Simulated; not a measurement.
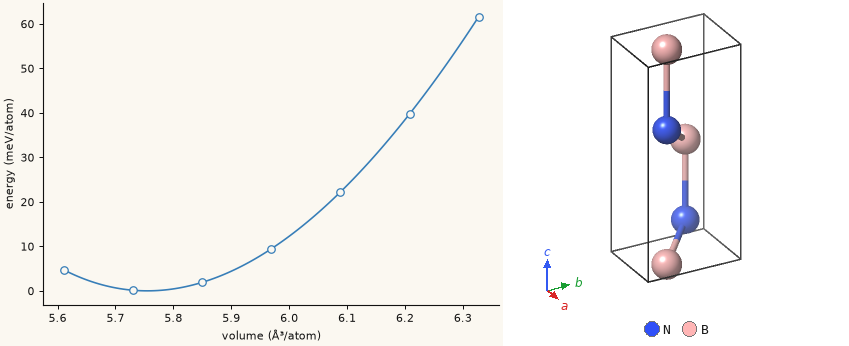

The figure shows the energy against volume for BN, space group P6_3mc (No. 186). The conventional cell is drawn beside the plot.

Structure:
```xyz
4
Lattice="2.5539 0.0000 0.0000 -1.2770 2.2118 0.0000 0.0000 0.0000 4.2269" Properties=species:S:1:pos:R:3 pbc="T T T"
N     0.0000    1.4745    0.5295
N     1.2770    0.7373    2.6430
B     0.0000    1.4745    2.1123
B     1.2770    0.7373    4.2257
```

How it was computed, with an electronic-structure code: plane-wave DFT, no spin polarisation; energies at scaled volumes of the given cell, shape and fractions fixed, counted from the fit's minimum, third-order Birch-Murnaghan fit. Level: LDA.

| setting | value |
| --- | --- |
| k mesh | 12×12×6 |
| occupations | Fermi–Dirac |
| smearing width | 0.05 eV |
| potentials | built-in PAW |
| wave cutoff | 420 eV |
| density cutoff | 1680 eV |

This calculation gives: equilibrium volume 5.75 Å³/atom and bulk modulus 402 GPa.

Now the level changes from LDA to PBEsol. Predict the effect.

The equilibrium volume rises from 5.75 to 5.88 Å³/atom (+2.3 %) and the bulk modulus falls from 402 to 386 GPa (−4.0 %).

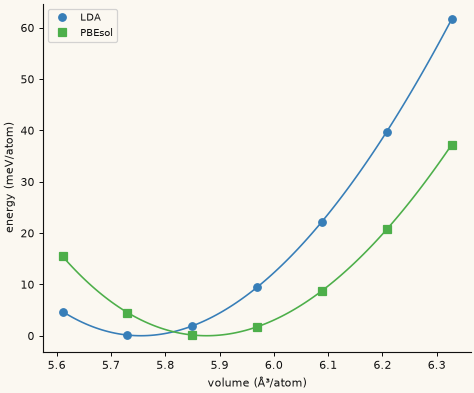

The two results together.

For both, limits of the calculation: the atomic fractions, and in a volume scan the shape, are frozen while scaling, which makes layered, chain and framework solids too stiff.

V0 and the bulk modulus come from third-order Birch–Murnaghan fits.

Wall times with 4 atoms in the input: PBEsol single point (7 runs), 0.41 to 0.59 s each on 2 threads; LDA single point (7 runs), 1.2 to 1.8 s each on one thread; PBEsol equation of state, 3.4 s on 2 threads; LDA equation of state, 9.9 s on one thread. They ran on AMD EPYC 9R45 (Zen 5) or Intel Xeon at 2.3 GHz. Each time covers all that its run computed. The hosts were shared, and the program was a development build.
